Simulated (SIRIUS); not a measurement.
# ZrS (P1) in SIRIUS: convergence with gk cutoff, part 2 of 2

SIRIUS 7.12.0.

## (3) With gk cutoff 2.29 1/bohr

Contents of sirius.json:

```json
{
  "control": {
    "processing_unit": "cpu",
    "std_evp_solver_name": "lapack",
    "gen_evp_solver_name": "lapack",
    "verbosity": 2,
    "print_forces": true,
    "ortho_rf": true,
    "use_second_variation": true,
    "rmt_max": 3.0,
    "num_bands_to_print": 24,
    "save_wf": true
  },
  "parameters": {
    "electronic_structure_method": "full_potential_lapwlo",
    "xc_functionals": ["XC_LDA_X", "XC_LDA_C_PW"],
    "core_relativity": "dirac",
    "valence_relativity": "iora",
    "num_fv_states": 27,
    "smearing": "fermi_dirac",
    "smearing_width": 0.0018374661,
    "pw_cutoff": 20,
    "gk_cutoff": 2.29,
    "lmax_apw": 10,
    "lmax_rho": 8,
    "lmax_pot": 8,
    "num_mag_dims": 0,
    "auto_rmt": 0,
    "ngridk": [9, 9, 9],
    "shiftk": [0, 0, 0],
    "num_dft_iter": 80,
    "energy_tol": 1e-07,
    "density_tol": 1e-05,
    "use_symmetry": true
  },
  "settings": {"tol_ne": 1e-10},
  "iterative_solver": {"type": "exact"},
  "mixer": {"type": "anderson", "beta": 0.5, "max_history": 8},
  "unit_cell": {
    "lattice_vectors": [[0.0, 4.9605310771, 4.9605310771], [4.9605310771, 0.0, 4.9605310771], [4.9605310771, 4.9605310771, 0.0]],
    "atom_types": ["S", "Zr"],
    "atom_files": {"S": "S.json", "Zr": "Zr.json"},
    "atoms": {"S": [[0.502199, 0.492595, 0.49429]], "Zr": [[0.005833, 0.014838, -0.014813]]}
  }
}
```

Contents of S.json:

```json
{
  "name": "sulphur",
  "symbol": "S",
  "number": 16,
  "mass": 32.065,
  "rmin": 1e-06,
  "rmt": 2.25,
  "nrmt": 800,
  "rinf": 13.52,
  "core": "1s",
  "valence": [
    {"basis": [{"enu": 0.16, "dme": 0, "n": 0, "auto": 0}, {"enu": 0.16, "dme": 1, "n": 0, "auto": 0}]},
    {"l": 0, "n": 1, "basis": [{"enu": 0.1234, "dme": 0, "n": 0, "auto": 0}]},
    {"l": 1, "n": 2, "basis": [{"enu": 0.26, "dme": 0, "n": 0, "auto": 0}]},
    {"l": 2, "n": 3, "basis": [{"enu": 0.26, "dme": 0, "n": 0, "auto": 0}]},
    {"l": 3, "n": 4, "basis": [{"enu": 0.26, "dme": 0, "n": 0, "auto": 0}]}
  ],
  "lo": [
    {
      "l": 0,
      "basis": [{"enu": 0.1234, "dme": 0, "n": 0, "auto": 0}, {"enu": 0.1234, "dme": 1, "n": 0, "auto": 0}]
    },
    {
      "l": 0,
      "basis": [{"enu": 0.1234, "dme": 1, "n": 0, "auto": 0}, {"enu": 0.1234, "dme": 2, "n": 0, "auto": 0}]
    },
    {
      "l": 0,
      "basis": [{"enu": -7.2163, "dme": 0, "n": 2, "auto": 1}, {"enu": -7.2163, "dme": 1, "n": 2, "auto": 1}]
    },
    {
      "l": 0,
      "basis": [{"enu": 0.1234, "dme": 0, "n": 0, "auto": 0}, {"enu": 2.4938, "dme": 0, "n": 0, "auto": 0}]
    },
    {"l": 1, "basis": [{"enu": 0.26, "dme": 0, "n": 0, "auto": 0}, {"enu": 0.26, "dme": 1, "n": 0, "auto": 0}]},
    {
      "l": 1,
      "basis": [{"enu": -5.2282, "dme": 0, "n": 2, "auto": 1}, {"enu": -5.2282, "dme": 1, "n": 2, "auto": 1}]
    },
    {
      "l": 1,
      "basis": [{"enu": -5.2282, "dme": 1, "n": 2, "auto": 1}, {"enu": 0.26, "dme": 0, "n": 0, "auto": 0}]
    },
    {"l": 1, "basis": [{"enu": 0.26, "dme": 0, "n": 0, "auto": 0}, {"enu": 3.8946, "dme": 0, "n": 0, "auto": 0}]},
    {"l": 2, "basis": [{"enu": 0.26, "dme": 0, "n": 0, "auto": 0}, {"enu": 0.26, "dme": 1, "n": 0, "auto": 0}]},
    {"l": 2, "basis": [{"enu": 0.26, "dme": 1, "n": 0, "auto": 0}, {"enu": 0.26, "dme": 2, "n": 0, "auto": 0}]},
    {"l": 2, "basis": [{"enu": 0.26, "dme": 0, "n": 0, "auto": 0}, {"enu": 3.3415, "dme": 0, "n": 0, "auto": 0}]},
    {"l": 3, "basis": [{"enu": 0.26, "dme": 0, "n": 0, "auto": 0}, {"enu": 0.26, "dme": 1, "n": 0, "auto": 0}]}
  ],
  "free_atom": [... radial grid and density of the free atom, the start of the SCF ...]
}
```

Contents of Zr.json:

```json
{
  "name": "zirconium",
  "symbol": "Zr",
  "number": 40,
  "mass": 91.224,
  "rmin": 1e-06,
  "rmt": 2.5,
  "nrmt": 800,
  "rinf": 17.42,
  "core": "1s2s2p3s3p",
  "valence": [
    {"basis": [{"enu": 0.16, "dme": 0, "n": 0, "auto": 0}, {"enu": 0.16, "dme": 1, "n": 0, "auto": 0}]},
    {"l": 0, "n": 1, "basis": [{"enu": 0.26, "dme": 0, "n": 0, "auto": 0}]},
    {"l": 1, "n": 2, "basis": [{"enu": 0.26, "dme": 0, "n": 0, "auto": 0}]},
    {"l": 2, "n": 3, "basis": [{"enu": 0.26, "dme": 0, "n": 0, "auto": 0}]},
    {"l": 3, "n": 4, "basis": [{"enu": 0.26, "dme": 0, "n": 0, "auto": 0}]}
  ],
  "lo": [
    {"l": 0, "basis": [{"enu": 0.26, "dme": 0, "n": 0, "auto": 0}, {"enu": 0.26, "dme": 1, "n": 0, "auto": 0}]},
    {
      "l": 0,
      "basis": [{"enu": -1.6012, "dme": 0, "n": 4, "auto": 1}, {"enu": -1.6012, "dme": 1, "n": 4, "auto": 1}]
    },
    {
      "l": 0,
      "basis": [{"enu": -1.6012, "dme": 1, "n": 4, "auto": 1}, {"enu": 0.26, "dme": 0, "n": 0, "auto": 0}]
    },
    {"l": 0, "basis": [{"enu": 0.26, "dme": 0, "n": 0, "auto": 0}, {"enu": 2.82, "dme": 0, "n": 0, "auto": 0}]},
    {"l": 1, "basis": [{"enu": 0.26, "dme": 0, "n": 0, "auto": 0}, {"enu": 0.26, "dme": 1, "n": 0, "auto": 0}]},
    {
      "l": 1,
      "basis": [{"enu": -0.7959, "dme": 0, "n": 4, "auto": 1}, {"enu": -0.7959, "dme": 1, "n": 4, "auto": 1}]
    },
    {
      "l": 1,
      "basis": [{"enu": -0.7959, "dme": 1, "n": 4, "auto": 1}, {"enu": 0.26, "dme": 0, "n": 0, "auto": 0}]
    },
    {"l": 1, "basis": [{"enu": 0.26, "dme": 0, "n": 0, "auto": 0}, {"enu": 3.204, "dme": 0, "n": 0, "auto": 0}]},
    {"l": 2, "basis": [{"enu": 0.26, "dme": 0, "n": 0, "auto": 0}, {"enu": 0.26, "dme": 1, "n": 0, "auto": 0}]},
    {"l": 2, "basis": [{"enu": 0.26, "dme": 1, "n": 0, "auto": 0}, {"enu": 0.26, "dme": 2, "n": 0, "auto": 0}]},
    {
      "l": 2,
      "basis": [{"enu": -6.0326, "dme": 0, "n": 3, "auto": 1}, {"enu": -6.0326, "dme": 1, "n": 3, "auto": 1}]
    },
    {"l": 2, "basis": [{"enu": 0.26, "dme": 0, "n": 0, "auto": 0}, {"enu": 2.756, "dme": 0, "n": 0, "auto": 0}]},
    {"l": 3, "basis": [{"enu": 0.26, "dme": 0, "n": 0, "auto": 0}, {"enu": 0.26, "dme": 1, "n": 0, "auto": 0}]},
    {"l": 3, "basis": [{"enu": 0.26, "dme": 0, "n": 0, "auto": 0}, {"enu": 3.044, "dme": 0, "n": 0, "auto": 0}]}
  ],
  "free_atom": [... radial grid and density of the free atom, the start of the SCF ...]
}
```

Contents of sirius_start.json:

```json
{
  "control": {
    "processing_unit": "cpu",
    "std_evp_solver_name": "lapack",
    "gen_evp_solver_name": "lapack",
    "verbosity": 1,
    "print_forces": false,
    "ortho_rf": true,
    "use_second_variation": true,
    "rmt_max": 3.0,
    "num_bands_to_print": 24,
    "save_wf": false
  },
  "parameters": {
    "electronic_structure_method": "full_potential_lapwlo",
    "xc_functionals": ["XC_LDA_X", "XC_LDA_C_PW"],
    "core_relativity": "dirac",
    "valence_relativity": "iora",
    "num_fv_states": 27,
    "smearing": "fermi_dirac",
    "smearing_width": 0.0055123983,
    "pw_cutoff": 20,
    "gk_cutoff": 1.83,
    "lmax_apw": 10,
    "lmax_rho": 8,
    "lmax_pot": 8,
    "num_mag_dims": 0,
    "auto_rmt": 0,
    "ngridk": [4, 4, 4],
    "shiftk": [0, 0, 0],
    "num_dft_iter": 30,
    "energy_tol": 0.01,
    "density_tol": 0.05,
    "use_symmetry": true
  },
  "settings": {"tol_ne": 1e-10},
  "iterative_solver": {"type": "exact"},
  "mixer": {"type": "anderson", "beta": 0.5, "max_history": 8},
  "unit_cell": {
    "lattice_vectors": [[0.0, 4.9605310771, 4.9605310771], [4.9605310771, 0.0, 4.9605310771], [4.9605310771, 4.9605310771, 0.0]],
    "atom_types": ["S", "Zr"],
    "atom_files": {"S": "S.json", "Zr": "Zr.json"},
    "atoms": {"S": [[0.502199, 0.492595, 0.49429]], "Zr": [[0.005833, 0.014838, -0.014813]]}
  }
}
```

Potentials or basis: all-electron FP-LAPW, apw+lo standard.

Command:

```sh
$ OMP_NUM_THREADS=1 sirius.scf --input=sirius_start.json --output=start.json
$ OMP_NUM_THREADS=1 sirius.scf --input=sirius.json --output=output.json --task=1
```

Run time: 85 s. Hardware: 1 thread of Arm Neoverse V1, shared host; peak memory 0.73 GiB.

What came out:

```yaml
Free_energy: -108665.3082 eV
Largest_force: 0.341 eV/Å
Band_gap_on_the_k_mesh: none (metal or under the smearing width)
All_electrons_inside_the_program's_atomic_spheres: Zr 37.72; S 14.83 (radii S 2.25, Zr 2.5 bohr)
```

## (4) With gk cutoff 2.64 1/bohr

Edit sirius.json of step 3 so:

```diff
@@ -22,3 +22,3 @@
     "pw_cutoff": 20,
-    "gk_cutoff": 2.29,
+    "gk_cutoff": 2.64,
     "lmax_apw": 10,
```

S.json is that of step 3.

Zr.json is that of step 3.

Edit sirius_start.json of step 3 so:

```diff
@@ -22,3 +22,3 @@
     "pw_cutoff": 20,
-    "gk_cutoff": 1.83,
+    "gk_cutoff": 2.11,
     "lmax_apw": 10,
```

Command:

```sh
$ OMP_NUM_THREADS=1 sirius.scf --input=sirius_start.json --output=start.json
$ OMP_NUM_THREADS=1 sirius.scf --input=sirius.json --output=output.json --task=1
```

Run time: 99 s. Hardware: 1 thread of Arm Neoverse V1, shared host; peak memory 0.83 GiB.

What came out:

- Free energy: -108666.2629 eV
- Largest force: 0.352 eV/Å
- Band gap on the k mesh: none (metal or under the smearing width)
- All electrons inside the program's atomic spheres: Zr 37.76; S 14.85 (radii S 2.25, Zr 2.5 bohr)

## (5) With gk cutoff 2.99 1/bohr

Edit sirius.json of step 4 so:

```diff
@@ -22,3 +22,3 @@
     "pw_cutoff": 20,
-    "gk_cutoff": 2.64,
+    "gk_cutoff": 2.99,
     "lmax_apw": 10,
```

S.json is that of step 4.

Zr.json is that of step 4.

Edit sirius_start.json of step 4 so:

```diff
@@ -22,3 +22,3 @@
     "pw_cutoff": 20,
-    "gk_cutoff": 2.11,
+    "gk_cutoff": 2.39,
     "lmax_apw": 10,
```

Command:

```sh
$ OMP_NUM_THREADS=1 sirius.scf --input=sirius_start.json --output=start.json
$ OMP_NUM_THREADS=1 sirius.scf --input=sirius.json --output=output.json --task=1
```

It took 2.2 min on 1 thread of Arm Neoverse V1, shared host; peak memory 0.96 GiB.

Results:

```yaml
Free_energy: -108666.5490 eV
Largest_force: 0.339 eV/Å
Band_gap_on_the_k_mesh: none (metal or under the smearing width)
All_electrons_inside_the_program's_atomic_spheres: Zr 37.77; S 14.86 (radii S 2.25, Zr 2.5 bohr)
```

## (6) With gk cutoff 3.34 1/bohr

Edit sirius.json of step 5 so:

```diff
@@ -22,3 +22,3 @@
     "pw_cutoff": 20,
-    "gk_cutoff": 2.99,
+    "gk_cutoff": 3.34,
     "lmax_apw": 10,
```

Contents of S.json:

```json
{
  "name": "sulphur",
  "symbol": "S",
  "number": 16,
  "mass": 32.065,
  "rmin": 1e-06,
  "rmt": 2.25,
  "nrmt": 800,
  "rinf": 13.52,
  "core": "1s",
  "valence": [
    {"basis": [{"enu": 0.17, "dme": 0, "n": 0, "auto": 0}, {"enu": 0.17, "dme": 1, "n": 0, "auto": 0}]},
    {"l": 0, "n": 1, "basis": [{"enu": 0.1334, "dme": 0, "n": 0, "auto": 0}]},
    {"l": 1, "n": 2, "basis": [{"enu": 0.27, "dme": 0, "n": 0, "auto": 0}]},
    {"l": 2, "n": 3, "basis": [{"enu": 0.27, "dme": 0, "n": 0, "auto": 0}]},
    {"l": 3, "n": 4, "basis": [{"enu": 0.27, "dme": 0, "n": 0, "auto": 0}]}
  ],
  "lo": [
    {
      "l": 0,
      "basis": [{"enu": 0.1334, "dme": 0, "n": 0, "auto": 0}, {"enu": 0.1334, "dme": 1, "n": 0, "auto": 0}]
    },
    {
      "l": 0,
      "basis": [{"enu": 0.1334, "dme": 1, "n": 0, "auto": 0}, {"enu": 0.1334, "dme": 2, "n": 0, "auto": 0}]
    },
    {
      "l": 0,
      "basis": [{"enu": -7.2063, "dme": 0, "n": 2, "auto": 1}, {"enu": -7.2063, "dme": 1, "n": 2, "auto": 1}]
    },
    {
      "l": 0,
      "basis": [{"enu": 0.1334, "dme": 0, "n": 0, "auto": 0}, {"enu": 2.5038, "dme": 0, "n": 0, "auto": 0}]
    },
    {"l": 1, "basis": [{"enu": 0.27, "dme": 0, "n": 0, "auto": 0}, {"enu": 0.27, "dme": 1, "n": 0, "auto": 0}]},
    {
      "l": 1,
      "basis": [{"enu": -5.2182, "dme": 0, "n": 2, "auto": 1}, {"enu": -5.2182, "dme": 1, "n": 2, "auto": 1}]
    },
    {
      "l": 1,
      "basis": [{"enu": -5.2182, "dme": 1, "n": 2, "auto": 1}, {"enu": 0.27, "dme": 0, "n": 0, "auto": 0}]
    },
    {"l": 1, "basis": [{"enu": 0.27, "dme": 0, "n": 0, "auto": 0}, {"enu": 3.9046, "dme": 0, "n": 0, "auto": 0}]},
    {"l": 2, "basis": [{"enu": 0.27, "dme": 0, "n": 0, "auto": 0}, {"enu": 0.27, "dme": 1, "n": 0, "auto": 0}]},
    {"l": 2, "basis": [{"enu": 0.27, "dme": 1, "n": 0, "auto": 0}, {"enu": 0.27, "dme": 2, "n": 0, "auto": 0}]},
    {"l": 2, "basis": [{"enu": 0.27, "dme": 0, "n": 0, "auto": 0}, {"enu": 3.3515, "dme": 0, "n": 0, "auto": 0}]},
    {"l": 3, "basis": [{"enu": 0.27, "dme": 0, "n": 0, "auto": 0}, {"enu": 0.27, "dme": 1, "n": 0, "auto": 0}]}
  ],
  "free_atom": [... radial grid and density of the free atom, the start of the SCF ...]
}
```

Contents of Zr.json:

```json
{
  "name": "zirconium",
  "symbol": "Zr",
  "number": 40,
  "mass": 91.224,
  "rmin": 1e-06,
  "rmt": 2.5,
  "nrmt": 800,
  "rinf": 17.42,
  "core": "1s2s2p3s3p",
  "valence": [
    {"basis": [{"enu": 0.17, "dme": 0, "n": 0, "auto": 0}, {"enu": 0.17, "dme": 1, "n": 0, "auto": 0}]},
    {"l": 0, "n": 1, "basis": [{"enu": 0.27, "dme": 0, "n": 0, "auto": 0}]},
    {"l": 1, "n": 2, "basis": [{"enu": 0.27, "dme": 0, "n": 0, "auto": 0}]},
    {"l": 2, "n": 3, "basis": [{"enu": 0.27, "dme": 0, "n": 0, "auto": 0}]},
    {"l": 3, "n": 4, "basis": [{"enu": 0.27, "dme": 0, "n": 0, "auto": 0}]}
  ],
  "lo": [
    {"l": 0, "basis": [{"enu": 0.27, "dme": 0, "n": 0, "auto": 0}, {"enu": 0.27, "dme": 1, "n": 0, "auto": 0}]},
    {
      "l": 0,
      "basis": [{"enu": -1.5912, "dme": 0, "n": 4, "auto": 1}, {"enu": -1.5912, "dme": 1, "n": 4, "auto": 1}]
    },
    {
      "l": 0,
      "basis": [{"enu": -1.5912, "dme": 1, "n": 4, "auto": 1}, {"enu": 0.27, "dme": 0, "n": 0, "auto": 0}]
    },
    {"l": 0, "basis": [{"enu": 0.27, "dme": 0, "n": 0, "auto": 0}, {"enu": 2.83, "dme": 0, "n": 0, "auto": 0}]},
    {"l": 1, "basis": [{"enu": 0.27, "dme": 0, "n": 0, "auto": 0}, {"enu": 0.27, "dme": 1, "n": 0, "auto": 0}]},
    {
      "l": 1,
      "basis": [{"enu": -0.7859, "dme": 0, "n": 4, "auto": 1}, {"enu": -0.7859, "dme": 1, "n": 4, "auto": 1}]
    },
    {
      "l": 1,
      "basis": [{"enu": -0.7859, "dme": 1, "n": 4, "auto": 1}, {"enu": 0.27, "dme": 0, "n": 0, "auto": 0}]
    },
    {"l": 1, "basis": [{"enu": 0.27, "dme": 0, "n": 0, "auto": 0}, {"enu": 3.214, "dme": 0, "n": 0, "auto": 0}]},
    {"l": 2, "basis": [{"enu": 0.27, "dme": 0, "n": 0, "auto": 0}, {"enu": 0.27, "dme": 1, "n": 0, "auto": 0}]},
    {"l": 2, "basis": [{"enu": 0.27, "dme": 1, "n": 0, "auto": 0}, {"enu": 0.27, "dme": 2, "n": 0, "auto": 0}]},
    {
      "l": 2,
      "basis": [{"enu": -6.0226, "dme": 0, "n": 3, "auto": 1}, {"enu": -6.0226, "dme": 1, "n": 3, "auto": 1}]
    },
    {"l": 2, "basis": [{"enu": 0.27, "dme": 0, "n": 0, "auto": 0}, {"enu": 2.766, "dme": 0, "n": 0, "auto": 0}]},
    {"l": 3, "basis": [{"enu": 0.27, "dme": 0, "n": 0, "auto": 0}, {"enu": 0.27, "dme": 1, "n": 0, "auto": 0}]},
    {"l": 3, "basis": [{"enu": 0.27, "dme": 0, "n": 0, "auto": 0}, {"enu": 3.054, "dme": 0, "n": 0, "auto": 0}]}
  ],
  "free_atom": [... radial grid and density of the free atom, the start of the SCF ...]
}
```

Edit sirius_start.json of step 5 so:

```diff
@@ -22,3 +22,3 @@
     "pw_cutoff": 20,
-    "gk_cutoff": 2.39,
+    "gk_cutoff": 2.68,
     "lmax_apw": 10,
```

Potentials or basis: all-electron FP-LAPW, apw+lo standard.

Command:

```sh
$ OMP_NUM_THREADS=1 sirius.scf --input=sirius_start.json --output=start.json
$ OMP_NUM_THREADS=1 sirius.scf --input=sirius.json --output=output.json --task=1
```

Run time: 3.1 min. Hardware: 1 thread of Arm Neoverse V1, shared host; peak memory 1.1 GiB.

Results:

| Quantity | Value |
| --- | --- |
| Free energy | -108666.6206 eV |
| Largest force | 0.333 eV/Å |
| Band gap on the k mesh | none (metal or under the smearing width) |
| All electrons inside the program's atomic spheres | Zr 37.78; S 14.86 (radii S 2.25, Zr 2.5 bohr) |

## (7) With gk cutoff 3.7 1/bohr

Edit sirius.json of step 6 so:

```diff
@@ -22,4 +22,4 @@
     "pw_cutoff": 20,
-    "gk_cutoff": 3.34,
-    "lmax_apw": 10,
+    "gk_cutoff": 3.7,
+    "lmax_apw": 11,
     "lmax_rho": 8,
```

S.json is that of step 6.

Zr.json is that of step 6.

Edit sirius_start.json of step 6 so:

```diff
@@ -22,4 +22,4 @@
     "pw_cutoff": 20,
-    "gk_cutoff": 2.68,
-    "lmax_apw": 10,
+    "gk_cutoff": 2.82,
+    "lmax_apw": 11,
     "lmax_rho": 8,
```

Command:

```sh
$ OMP_NUM_THREADS=1 sirius.scf --input=sirius_start.json --output=start.json
$ OMP_NUM_THREADS=1 sirius.scf --input=sirius.json --output=output.json --task=1
```

It took 4.3 min on 1 thread of Arm Neoverse V1, shared host; peak memory 1.5 GiB.

The run converged. Its results:

```
Free energy                                       : -108666.6372 eV
Largest force                                     : 0.334 eV/Å
Band gap on the k mesh                            : none (metal or under the smearing width)
All electrons inside the program's atomic spheres : Zr 37.78; S 14.87 (radii S 2.25, Zr 2.5 bohr)
```

## (8) With gk cutoff 4.05 1/bohr

Edit sirius.json of step 7 so:

```diff
@@ -21,5 +21,5 @@
     "smearing_width": 0.0018374661,
-    "pw_cutoff": 20,
-    "gk_cutoff": 3.7,
-    "lmax_apw": 11,
+    "pw_cutoff": 21,
+    "gk_cutoff": 4.05,
+    "lmax_apw": 12,
     "lmax_rho": 8,
```

S.json is that of step 7.

Zr.json is that of step 7.

Edit sirius_start.json of step 7 so:

```diff
@@ -21,5 +21,5 @@
     "smearing_width": 0.0055123983,
-    "pw_cutoff": 20,
+    "pw_cutoff": 21,
     "gk_cutoff": 2.82,
-    "lmax_apw": 11,
+    "lmax_apw": 12,
     "lmax_rho": 8,
```

Command:

```sh
$ OMP_NUM_THREADS=1 sirius.scf --input=sirius_start.json --output=start.json
$ OMP_NUM_THREADS=1 sirius.scf --input=sirius.json --output=output.json --task=1
```

It took 7 min on 1 thread of Arm Neoverse V1, shared host; peak memory 2 GiB.

Results (log left out):

```yaml
Free_energy: -108666.6412 eV
Largest_force: 0.334 eV/Å
Band_gap_on_the_k_mesh: none (metal or under the smearing width)
All_electrons_inside_the_program's_atomic_spheres: Zr 37.78; S 14.87 (radii S 2.25, Zr 2.5 bohr)
```

## (9) Summary

| gk cutoff | energy less the tightest run, at zero smearing (meV/atom) | largest force (eV/Å) | SCF cycles | CPU time (s) | peak memory (GiB) |
| --- | --- | --- | --- | --- | --- |
| 1.94 1/bohr | 2112.92 | 0.389 | 8 | 69 | 0.66 |
| 2.29 1/bohr | 666.89 | 0.341 | 8 | 85 | 0.73 |
| 2.64 1/bohr | 189.15 | 0.352 | 7 | 99 | 0.83 |
| 2.99 1/bohr | 46.08 | 0.339 | 7 | 130 | 0.96 |
| 3.34 1/bohr | 10.32 | 0.333 | 7 | 190 | 1.1 |
| 3.7 1/bohr | 2.01 | 0.334 | 6 | 260 | 1.5 |
| 4.05 1/bohr | 0.00 | 0.334 | 6 | 420 | 2 |

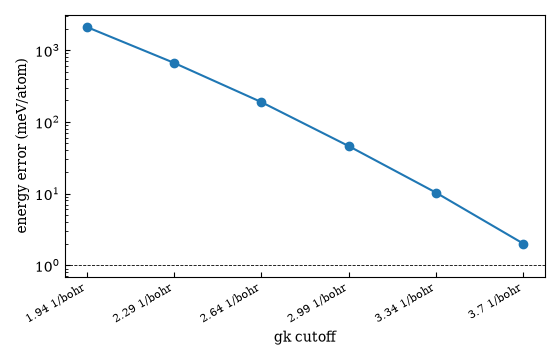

Size of the energy error against the tightest run, which is left out; errors under 0.01 meV/atom are drawn at 0.01, and the dashed line marks 1 meV/atom.

Against the tightest run, the largest force stays within 0.005 eV/Å from 2.99 1/bohr on. Not settled before the last step: the energy (to 1 meV/atom). The tightest run that finished is the yardstick and may itself not be fully converged.
